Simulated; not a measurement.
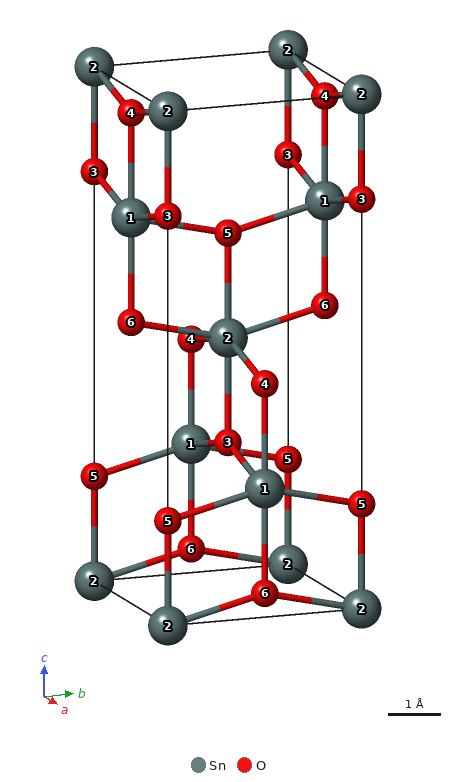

Figure 1. The structure as given in the input (ball-and-stick view of the cell 2 times as large as that of the calculation, set on its symmetry axes, seen slightly off an axis; atoms are numbered from 1 in the order of the input). An atom can appear more than once, as a periodic image. Near neighbours in the periodic cell (some may lie outside the picture): Sn has 6 O at 2.05 to 2.08 Å; O has 3 Sn at 2.05 to 2.08 Å.

SnO₂: band-structure calculation

- system: SnO₂ (I4₁/amd, 6 atoms in the cell)
- method: DFT, PBE with spin-orbit coupling, plane waves, PAW

The structure derives from a Materials Project entry. The geometry comes from this level: r2SCAN. Figures and captions count atoms from 1; the log counts them from 0 in places.

Log
```
scf.n_extra_bands = 10 over 52 filled bands (N_el = 52.0): the run solves 62 bands
Engine: dft, aarch64-unknown-linux-gnu
Pseudopotentials: kind: paw_fr
Pseudopotential: Sn, paw_fr, valence charge 14, recommended cutoff 420 eV (normal), Sn.paw#standard-fr
Pseudopotential: O, paw_fr, valence charge 6, recommended cutoff 420 eV (normal), O.paw#standard-fr
Functional definition: PBE
  parameter kappa = 0.804
  parameter beta = 0.06672455060314922
  exchange = pbe_x(kappa = kappa, mu = beta*pi^2/3)
  correlation = pbe_c(beta = beta)
non-collinear run that drives no moment, with spin-orbit: no starting moment large enough to seed its density (crystal.atoms[].spin), no starting occupations that ask for one, no magnetisation constraint and no magnetic field, so the semilocal B_xc is pinned to zero
Crystal: 6 atoms, lattice volume = 81.591 Å³
Basis set: ecut = 420 eV, 1605 PW (Γ), exchange–correlation on 80×80×80 points (8 copies of the dense FFT grid, shifted against one another)
Bands: 62, of which v1, the nominal top of the filled ones, is band 52 counted from 1 (51 counted from 0)
Symmetry: 16 space group operations + 16 with time reversal
Magnetic group: BNS 141.552 (UNI 1212), of the structure as read, at distance tolerance 4.3e-5 Å
k-points: 102 of 1000
Projection manifold: j_resolved (fully-relativistic pseudo-atomic orbitals)
Non-local potential: Sn, projectors of the file, l = 0: 2, l = 1: 4, l = 2: 4, l = 3: 4
Non-local potential: O, projectors of the file, l = 0: 2, l = 1: 4, l = 2: 2
PAW form: soft (Blöchl's): semilocal exchange-correlation on the pseudo side does not see the compensation charge
PAW one-centre angular grid: Sn, 590 points (default); XC on 64 Gauss nodes
PAW one-centre angular grid: O, 110 points (default); XC on 64 Gauss nodes
Initial density: superposition of atomic densities (chi_scale 0.1, normalization cell, long waves kept (reshape's long-wave potential 0.01 eV rms))
Initial wavefunctions: pseudopotential atomic-orbital guess
Functional: x = pbe(κ = 0.804, μ = 0.2195149727645171), c = pbe(β = 0.06672455060314922)
SCF iter   1: F=—  HF=-14322.976054 eV  |F-HF|=—  |Δ(HF+E_count)|=         —  Δρ=8.41e-2  dr2=4.45e0  dr2_m=0.00e0 (ungated)  ethr=3.10e-3  |M|=0.00e0 ∫|m|=0.00e0 μB  |m|>n=0.0e0 m-floor=0.0e0 τ_xc=0.0e0  β_m=0.30  ⟨swp⟩=4.2  Hψ=14208  notcnv=0  defer=608
preconditioner: auto → Resta (q_TF=auto, 2.531 Å⁻¹)  ε∞=3.3  [insulator: Δε(μ)=2.241 eV  Ē_g=19.360 eV  n_scr=24 (ndim 8)  ℏωp=29.6 eV  f_vac=0.053  ε∞_Penn≈3.3]
spin=Noncollinear: Resta preconditioning applied to the charge; magnetization (m_x, m_y, m_z) channels mix plain (no charge-response kernel on spin).
SCF iter   2: F=—  HF=-14322.159226 eV  |F-HF|=—  |Δ(HF+E_count)|=   8.17e-1  Δρ=5.22e-2  dr2=1.51e0  dr2_m=0.00e0 (ungated)  ethr=3.10e-3  |M|=0.00e0 ∫|m|=0.00e0 μB  |m|>n=0.0e0 m-floor=0.0e0 τ_xc=0.0e0  β_m=0.49  ⟨swp⟩=2.2  Hψ=4703  notcnv=0  defer=608
SCF iter   3: F=—  HF=-14321.828858 eV  |F-HF|=—  |Δ(HF+E_count)|=   3.30e-1  Δρ=1.59e-2  dr2=1.42e-1  dr2_m=0.00e0 (ungated)  ethr=2.90e-3  |M|=0.00e0 ∫|m|=0.00e0 μB  |m|>n=0.0e0 m-floor=0.0e0 τ_xc=0.0e0  β_m=0.61  ⟨swp⟩=3.0  Hψ=5753  notcnv=0  defer=612
SCF iter   4: F=—  HF=-14321.816110 eV  |F-HF|=—  |Δ(HF+E_count)|=   1.27e-2  Δρ=2.68e-3  dr2=6.77e-3  dr2_m=0.00e0 (ungated)  ethr=2.73e-4  |M|=0.00e0 ∫|m|=0.00e0 μB  |m|>n=0.0e0 m-floor=0.0e0 τ_xc=0.0e0  β_m=0.73  ⟨swp⟩=3.0  Hψ=4464  notcnv=0  defer=612
SCF iter   5: F=—  HF=-14321.821762 eV  |F-HF|=—  |Δ(HF+E_count)|=   5.65e-3  Δρ=1.04e-3  dr2=1.02e-3  dr2_m=0.00e0 (ungated)  ethr=1.30e-5  |M|=0.00e0 ∫|m|=0.00e0 μB  |m|>n=0.0e0 m-floor=0.0e0 τ_xc=0.0e0  β_m=0.86  ⟨swp⟩=2.0  Hψ=4101  notcnv=0  defer=612
SCF iter   6: F=—  HF=-14321.823174 eV  |F-HF|=—  |Δ(HF+E_count)|=   1.41e-3  Δρ=1.65e-4  dr2=2.01e-5  dr2_m=0.00e0 (ungated)  ethr=1.96e-6  |M|=0.00e0 ∫|m|=0.00e0 μB  |m|>n=0.0e0 m-floor=0.0e0 τ_xc=0.0e0  β_m=0.93  ⟨swp⟩=2.1  Hψ=4686  notcnv=0  defer=612
SCF iter   7: F=—  HF=-14321.823210 eV  |F-HF|=—  |Δ(HF+E_count)|=   3.59e-5  Δρ=2.69e-5  dr2=5.06e-7  dr2_m=0.00e0 (ungated)  ethr=3.86e-8  |M|=0.00e0 ∫|m|=0.00e0 μB  |m|>n=0.0e0 m-floor=0.0e0 τ_xc=0.0e0  β_m=0.97  ⟨swp⟩=2.2  Hψ=5163  notcnv=0  defer=612
SCF iter   8: F=-14321.823212 eV  HF=-14321.823212 eV  |F-HF|=2.93e-8  |Δ(HF+E_count)|=   1.57e-6  Δρ=3.85e-6  dr2=1.16e-8  dr2_m=0.00e0 (ungated)  ethr=1.92e-10  |M|=0.00e0 ∫|m|=0.00e0 μB  |m|>n=0.0e0 m-floor=0.0e0 τ_xc=0.0e0  ⟨swp⟩=20.6  Hψ=29760  notcnv=0
SCF 1 converged in 8 iterations: F = -14321.823212 eV  dr2 = 1.16e-8
  greatest PAW one-centre occupation: 0.996 electrons in one spin orbital (limit 2), on the Sn atom at site 1 (counted from 0), in its partial waves of l = 2
NSCF: frozen V_eff on 10 k-points
SCF converged after 8 iterations
Magnetization: |M| = 0.0000 μB,  M = (+0.0000, +0.0000, +0.0000) μB
Absolute magnetization: 0.0000 μB (∫|m|)
  site 0: m = (+0.0000, +0.0000, +0.0000) μB, |m| = 0.0000 μB  (R = 0.85 Å)
  site 1: m = (+0.0000, +0.0000, +0.0000) μB, |m| = 0.0000 μB  (R = 0.85 Å)
  site 2: m = (+0.0000, +0.0000, +0.0000) μB, |m| = 0.0000 μB  (R = 0.85 Å)
  site 3: m = (+0.0000, +0.0000, +0.0000) μB, |m| = 0.0000 μB  (R = 0.85 Å)
  site 4: m = (+0.0000, +0.0000, +0.0000) μB, |m| = 0.0000 μB  (R = 0.85 Å)
  site 5: m = (+0.0000, +0.0000, +0.0000) μB, |m| = 0.0000 μB  (R = 0.85 Å)
Free energy (F): -14321.823212 eV
Harris-Foulkes:  -14321.823212 eV  (|F-HF|=2.93e-8)
Internal energy: -14321.823212 eV  (E = F + TS)
E sigma→0 (E₀):  -14321.823212 eV
Fermi energy:    7.068142 eV
--- Per-component energies (eV) ---
  E_band       = -217.140027
  E_kinetic    = 1082.975685
  E_local      = -3555.935028  (includes V_loc(G=0)·N_el)
  E_nonlocal   = 134.930408
  E_hartree    = 1787.556823
  E_xc         = -1054.680300
  E_vxc        = -563.026678  (∫ρ·V_xc dr)
  E_paw        = -8934.145057  (= ΣΔE_a)
  E_vpaw       = -891.208012  (= ΣTr[D̂ρ^β])
  E_aug_tail   = 0.009865  (compensation charges beyond the density's cutoff)
  E_ewald      = -3782.535609
  E_smearing   = -0.000000  (= −TS)
  E_closure    = -0.000000  (closes the sum)
  Σ components = -14321.823212   (vs F -14321.823212, Δ=0.00e0)
--- Forces (eV/Å), atoms counted from 1 ---
  atom   1  Sn     0.00000000     0.00000000    -0.00000000
  atom   2  Sn    -0.00000000     0.00000000     0.00000000
  atom   3  O     -0.00000000     0.00000000    -0.08988788
  atom   4  O      0.00000000     0.00000000     0.08988788
  atom   5  O     -0.00000000     0.00000000     0.08988788
  atom   6  O      0.00000000    -0.00000000    -0.08988788
  max |Σ_I F_I| component: 2.78e-17 eV/Å
--- Stress (GPa, compression-positive) ---
        6.626227      -0.000000       0.000000
       -0.000000       6.626227      -0.000000
        0.000000      -0.000000       6.933049
  P = ⅓ Tr σ = 6.7285 GPa (67.285 kbar)
--- Band table (eV; the first three rows and the last of 102) ---
  k-point 0: bands = ["-13.5450", "-13.5450", "-13.5260", "-13.5260", "-13.4232", "-13.4232", "-13.1528", "-13.1528", "-12.4231", "-12.4231", "-12.3774", "-12.3774", "-12.3424", "-12.3424", "-12.1837", "-12.1837", "-12.0228", "-12.0228", "-11.9437", "-11.9437", "-11.3351", "-11.3351", "-8.6451", "-8.6451", "-7.9446", "-7.9446", "-7.7226", "-7.7226", "2.1502", "2.1502", "2.2426", "2.2426", "2.4011", "2.4011", "2.9829", "2.9829", "3.5720", "3.5720", "3.7170", "3.7170", "5.3868", "5.3868", "6.0259", "6.0259", "6.3978", "6.3978", "6.4185", "6.4185", "6.6719", "6.6719", "6.6795", "6.6795", "8.7799", "8.7799", "12.6961", "12.6961", "16.5395", "16.5395", "16.9363", "16.9363", "17.0711", "17.0711"]
  k-point 1: bands = ["-13.5473", "-13.5473", "-13.4758", "-13.4758", "-13.3891", "-13.3891", "-13.1581", "-13.1581", "-12.4615", "-12.4615", "-12.3596", "-12.3596", "-12.3154", "-12.3154", "-12.1905", "-12.1905", "-12.0243", "-12.0243", "-11.9551", "-11.9551", "-11.2070", "-11.2070", "-8.7322", "-8.7322", "-7.9721", "-7.9721", "-7.8857", "-7.8857", "1.1089", "1.1089", "2.5473", "2.5473", "2.6982", "2.6982", "3.1555", "3.1555", "3.4132", "3.4132", "4.2402", "4.2402", "5.6111", "5.6111", "5.9121", "5.9121", "6.0383", "6.0383", "6.4353", "6.4353", "6.5293", "6.5293", "6.7306", "6.7306", "9.4375", "9.4375", "12.7710", "12.7710", "16.7218", "16.7218", "16.8823", "16.8823", "17.1211", "17.1211"]
  k-point 2: bands = ["-13.5176", "-13.5176", "-13.3794", "-13.3794", "-13.2941", "-13.2941", "-13.1771", "-13.1771", "-12.5033", "-12.5033", "-12.3454", "-12.3454", "-12.2471", "-12.2471", "-12.2078", "-12.2078", "-12.0276", "-12.0276", "-11.9713", "-11.9713", "-10.8664", "-10.8664", "-8.9651", "-8.9651", "-8.3043", "-8.3043", "-8.0725", "-8.0725", "0.1674", "0.1674", "2.1671", "2.1671", "2.4827", "2.4827", "3.2776", "3.2776", "4.4731", "4.4731", "5.1989", "5.1989", "5.3146", "5.3146", "5.6079", "5.6079", "6.1139", "6.1139", "6.1469", "6.1469", "6.5050", "6.5050", "6.8573", "6.8573", "10.7284", "10.7284", "13.0362", "13.0362", "16.6119", "16.6119", "16.9208", "16.9208", "16.9960", "16.9960"]
  k-point 101: bands = ["-13.6704", "-13.6704", "-13.6704", "-13.6704", "-13.1662", "-13.1662", "-13.1662", "-13.1662", "-12.3848", "-12.3848", "-12.3848", "-12.3848", "-12.2477", "-12.2477", "-12.2477", "-12.2477", "-11.9623", "-11.9623", "-11.9623", "-11.9623", "-10.4626", "-10.4626", "-10.4626", "-10.4626", "-7.4082", "-7.4082", "-7.4082", "-7.4082", "1.9349", "1.9349", "1.9349", "1.9349", "3.5340", "3.5340", "3.5340", "3.5340", "4.2439", "4.2439", "4.2439", "4.2439", "4.3678", "4.3678", "4.3678", "4.3678", "6.0571", "6.0571", "6.0571", "6.0571", "6.7777", "6.7777", "6.7777", "6.7777", "11.3940", "11.3940", "11.3940", "11.3940", "14.8464", "14.8464", "14.8464", "14.8464", "19.0049", "19.0049"]
```

File rho_z.tsv
```
# z_ang	rho[e/angstrom^3]	m_x[e/angstrom^3]	m_y[e/angstrom^3]	m_z[e/angstrom^3]	m_norm[e/angstrom^3]
# format = dft-planar-average/11
# lattice	-1.999637859	1.999637859	5.101254111
# lattice	1.999637859	-1.999637859	5.101254111
# lattice	1.999637859	1.999637859	-5.101254111
# sites	6
# site	50	-0.000000000	1.999637859	2.550627055
# site	50	0.000000000	0.000000000	0.000000000
# site	8	0.000000000	0.000000000	8.124663758
# site	8	-0.000000000	1.999637859	4.628471519
# site	8	0.000000000	0.000000000	2.077844464
# site	8	0.000000000	1.999637858	0.472782591
0.000000	9.452665e-1	0.000000e0	0.000000e0	0.000000e0	0.000000e0
0.145816	9.289957e-1	0.000000e0	0.000000e0	0.000000e0	0.000000e0
0.291633	8.820800e-1	0.000000e0	0.000000e0	0.000000e0	0.000000e0
0.437449	8.099990e-1	0.000000e0	0.000000e0	0.000000e0	0.000000e0
0.583266	7.211887e-1	0.000000e0	0.000000e0	0.000000e0	0.000000e0
0.729082	6.259681e-1	0.000000e0	0.000000e0	0.000000e0	0.000000e0
0.874899	5.349880e-1	0.000000e0	0.000000e0	0.000000e0	0.000000e0
1.020715	4.574164e-1	0.000000e0	0.000000e0	0.000000e0	0.000000e0
1.166532	3.995005e-1	0.000000e0	0.000000e0	0.000000e0	0.000000e0
1.312348	3.642658e-1	0.000000e0	0.000000e0	0.000000e0	0.000000e0
1.458164	3.525090e-1	0.000000e0	0.000000e0	0.000000e0	0.000000e0
1.603981	3.642658e-1	0.000000e0	0.000000e0	0.000000e0	0.000000e0
1.749797	3.995005e-1	0.000000e0	0.000000e0	0.000000e0	0.000000e0
1.895614	4.574164e-1	0.000000e0	0.000000e0	0.000000e0	0.000000e0
2.041430	5.349880e-1	0.000000e0	0.000000e0	0.000000e0	0.000000e0
2.187247	6.259681e-1	0.000000e0	0.000000e0	0.000000e0	0.000000e0
2.333063	7.211887e-1	0.000000e0	0.000000e0	0.000000e0	0.000000e0
2.478880	8.099990e-1	0.000000e0	0.000000e0	0.000000e0	0.000000e0
2.624696	8.820800e-1	0.000000e0	0.000000e0	0.000000e0	0.000000e0
2.770512	9.289957e-1	0.000000e0	0.000000e0	0.000000e0	0.000000e0
2.916329	9.452665e-1	0.000000e0	0.000000e0	0.000000e0	0.000000e0
3.062145	9.289957e-1	0.000000e0	0.000000e0	0.000000e0	0.000000e0
3.207962	8.820800e-1	0.000000e0	0.000000e0	0.000000e0	0.000000e0
3.353778	8.099990e-1	0.000000e0	0.000000e0	0.000000e0	0.000000e0
3.499595	7.211887e-1	0.000000e0	0.000000e0	0.000000e0	0.000000e0
3.645411	6.259681e-1	0.000000e0	0.000000e0	0.000000e0	0.000000e0
3.791228	5.349880e-1	0.000000e0	0.000000e0	0.000000e0	0.000000e0
3.937044	4.574164e-1	0.000000e0	0.000000e0	0.000000e0	0.000000e0
4.082860	3.995005e-1	0.000000e0	0.000000e0	0.000000e0	0.000000e0
4.228677	3.642658e-1	0.000000e0	0.000000e0	0.000000e0	0.000000e0
4.374493	3.525090e-1	0.000000e0	0.000000e0	0.000000e0	0.000000e0
4.520310	3.642658e-1	0.000000e0	0.000000e0	0.000000e0	0.000000e0
4.666126	3.995005e-1	0.000000e0	0.000000e0	0.000000e0	0.000000e0
4.811943	4.574164e-1	0.000000e0	0.000000e0	0.000000e0	0.000000e0
4.957759	5.349880e-1	0.000000e0	0.000000e0	0.000000e0	0.000000e0
5.103576	6.259681e-1	0.000000e0	0.000000e0	0.000000e0	0.000000e0
5.249392	7.211887e-1	0.000000e0	0.000000e0	0.000000e0	0.000000e0
5.395208	8.099990e-1	0.000000e0	0.000000e0	0.000000e0	0.000000e0
5.541025	8.820800e-1	0.000000e0	0.000000e0	0.000000e0	0.000000e0
5.686841	9.289957e-1	0.000000e0	0.000000e0	0.000000e0	0.000000e0
```

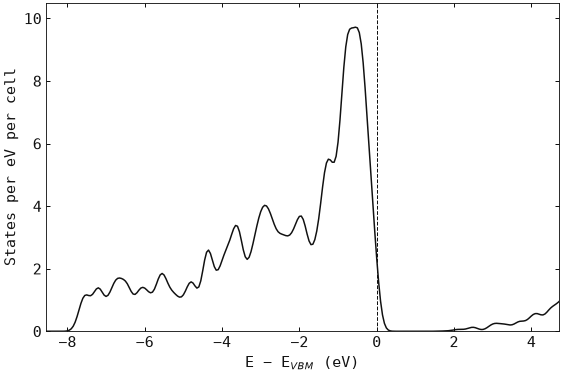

Figure 2. Density of states (the curve is built from the levels of the k mesh with Gaussians 0.3 eV wide, which also blur the band edges), with energies from the valence-band top. There is a gap of 1.71 eV on the k-point mesh. Small ripples come from the finite k-point mesh.

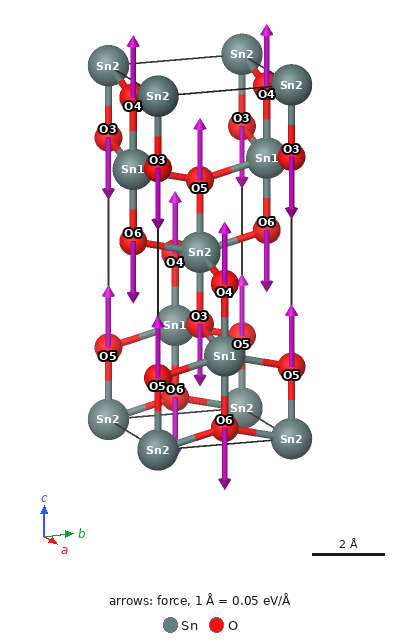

Figure 3. Forces on the atoms as pink arrows (ball-and-stick view of the cell 2 times as large as that of the calculation, set on its symmetry axes, seen slightly off an axis; atoms are numbered from 1 in the order of the input). The largest act on all 4 O atoms (0.09 eV/Å). The geometry is not a stationary point of this energy.

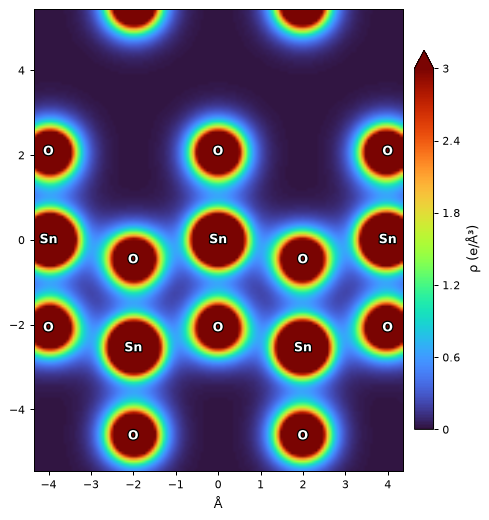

Figure 4. Valence charge density (pseudo) on the (100) plane of the conventional cell. Sn–O (2.08 Å): the density is about 0.65 e/Å³ at the midpoint. Away from the nuclei the density in this plane falls to 0.01 e/Å³ at its lowest. The plotted fields are those of the smooth pseudo-waves, so they aren't physical inside the PAW spheres.

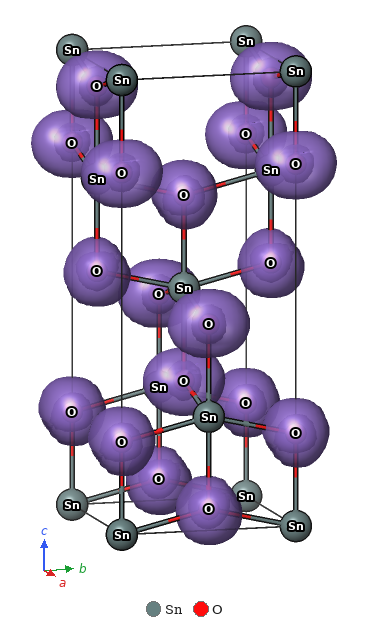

Figure 5. Isosurface of the ELF at 0.75 (purple), seen slightly off an axis. Core shells and regions of very low density are left out. Sticks mark near contacts. The outline is the cell set on symmetry axes. Values along some short contacts: Sn–O (2.05 Å): the ELF is about 0.25 at the midpoint.

This output came from the following input.

The input
```yaml
crystal:
  lattice:
    - [-1.9996378585, 1.9996378585, 5.1012541109]
    - [1.9996378585, -1.9996378585, 5.1012541109]
    - [1.9996378585, 1.9996378585, -5.1012541109]
  atoms:
    - { symbol: Sn, position: [0.75, 0.25, 0.5] }
    - { symbol: Sn, position: [0.0, 0.0, 0.0] }
    - { symbol: O, position: [0.7963398393, 0.7963398393, 0.0] }
    - { symbol: O, position: [0.9536601607, 0.4536601607, 0.5] }
    - { symbol: O, position: [0.2036601607, 0.2036601607, 0.0] }
    - { symbol: O, position: [0.5463398393, 0.0463398393, 0.5] }
kpoints:
  mp_grid: { grid: [10, 10, 10] }
  band_path:
    path:
      - [0.0, 0.0, 0.0]
      - [0.0, 0.0, 0.5]
      - [0.25, 0.25, 0.25]
      - [0.0, 0.5, 0.0]
      - [0.5, 0.5, -0.5]
      - [0.2884139347, 0.7115860653, -0.2884139347]
      - [-0.2884139347, 0.2884139347, 0.2884139347]
      - [-0.0768278695, 0.0768278695, 0.5]
      - [0.5, 0.5, -0.0768278695]
      - [0.1875, 0.1875, 0.270833]
    npoints: 1
hamiltonian:
  xc: pbe
scf:
  occupations: { method: fixed }
  n_extra_bands: 10
magnetization:
  noncollinear: true
  spin_orbit: true
output:
  forces: true
  stress: true
  eigenvalues: true
  write_density: true
  write_potential: true
  elf: true
  volumetric_format: npy
```

Launched with:
```bash
dft run input.yaml --threads 4 --pin off --max-ram 6451MiB --backend cpu --events-out ev --progress --plain --runs-dir out
```

Results in brief

```csv
quantity,value
outcome,converged
space group (tolerance 0.01 Å),I4₁/amd (141)
electrons treated,52
free energy,−14321.8232 eV
Fermi energy,7.068 eV
gap on the k-point mesh,1.71 eV
net moment of the cell,0.00 μB
integrated absolute moment,0.00 μB
pressure,6.73 GPa
largest force (length of the vector),0.090 eV/Å
hardware,"4 threads of Arm Neoverse V2, 24 GiB of memory available, shared host"
wall time,40 s (CPU time 2.7 min)
peak memory,1.1 GiB
```

The cell is under a pressure of 6.7 GPa at this level, so it is not at its volume of zero pressure.
